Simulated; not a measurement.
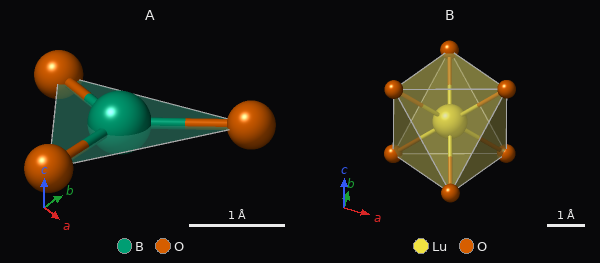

Coordination polyhedra in LuBO3 (R-3c). Continuous shape measures are computed against ideal polyhedra (0 is ideal; above about 3 the distortion is strong). Origin: the geometry relaxed with the program, DFT, PAW plane waves, pbe.

### Which coordination does each panel show?

A. BO3: an essentially ideal trigonal plane (coordination number 3, S = 0.00; next best trigonal pyramid, S = 3.0); mean bond 1.39 Å.
B. LuO6: a slightly distorted octahedron (coordination number 6, S = 0.11; next best trigonal prism, S = 15.9); mean bond 2.26 Å.

Run time: the run behind this (10 atoms in its input) took 76 s (wall time) on 2 threads (processor not recorded). The program was a development build.
